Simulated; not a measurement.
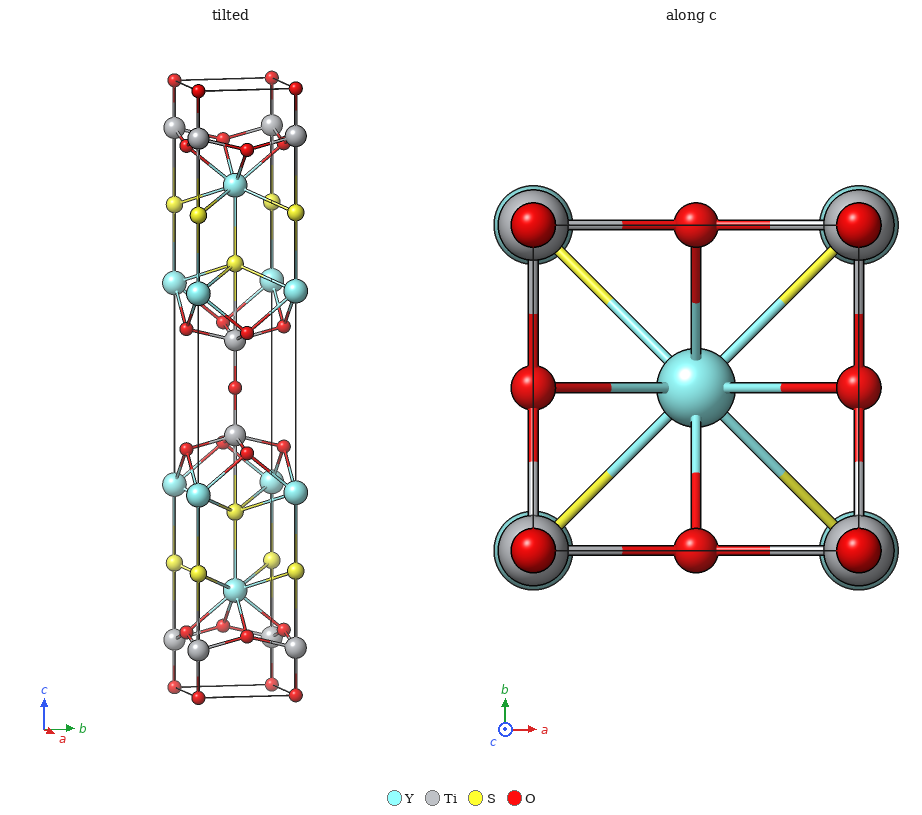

A ball-and-stick rendering, viewed slightly off an axis and along the c axis. Thin lines show the conventional unit cell, with boundary atoms drawn in all their periodic places.

Y₂Ti₂S₂O₅, space group I4/mmm (No. 139), a = 3.770 Å, b = 3.770 Å, c = 22.960 Å, α = 90.00°, β = 90.00°, γ = 90.00°. The initial geometry was a structure listed in the Materials Project. Earlier steps of the study may have refined or changed the cell and positions. It was run through an electronic-structure code as a DFT input.

This one geometry was computed with an electronic-structure code (DFT, plane waves, PAW) at six levels of theory: dielectric-dependent PBE0 (fraction 1/eps_inf of PBE), PBE0, PBE, LDA, HSE06 and PBE with spin-orbit coupling. It was relaxed beforehand with r2SCAN.

> Which level gives the highest pressure at this volume, and what does that say about its equilibrium volume?

Highest: PBE (2.2 GPa) and PBE with spin-orbit coupling (2.2 GPa), which points to the largest equilibrium volume. Lowest, with the smallest volume: LDA (-6.6 GPa). Levels within 0.5 GPa of each other can't be told apart.

> How does the band gap change with the level of theory?

LDA: a gap of 0.67 eV, direct; PBE with spin-orbit coupling: a gap of 0.79 eV, direct; PBE: a gap of 0.84 eV, direct; dielectric-dependent PBE0 (fraction 1/eps_inf of PBE): a gap of 1.89 eV, direct; HSE06: a gap of 1.96 eV, direct; PBE0: a gap of 2.68 eV, direct.

> Collect the results in a table.

| level | cutoff (eV) | k-mesh of the run's cell | gap (eV) | pressure (GPa) |
| --- | --- | --- | --- | --- |
| dielectric-dependent PBE0 (fraction 1/eps_inf of PBE) | 420 | 6×6×6 | 1.89 | -0.2 |
| PBE0 | 420 | 6×6×6 | 2.68 | -1.8 |
| PBE | 420 | 10×10×10 | 0.84 | 2.2 |
| LDA | 420 | 10×10×10 | 0.67 | -6.6 |
| HSE06 | 420 | 6×6×6 | 1.96 | -1.8 |
| PBE with spin-orbit coupling | 420 | 10×10×10 | 0.79 | 2.2 |

Gaps are taken on the k-mesh or band path of each run.

Time and hardware: 6 timed runs behind this (inputs of 11 atoms) took 6.3 s to 7.7 min of wall time each (median 3.5 min), on 4 threads of AMD EPYC 9R45 (Zen 5). For example: LDA single point, 6.3 s; PBE band structure, 7.7 s; HSE06 single point, 6 min; PBE0 single point, 6.1 min. Launch command: `dft run input.yaml --threads 4 --pin off --max-ram 7372MiB --backend cpu --events-out ev --progress --plain --runs-dir out`. Each time covers all that its run computed. The hosts were shared, and the program was a development build.
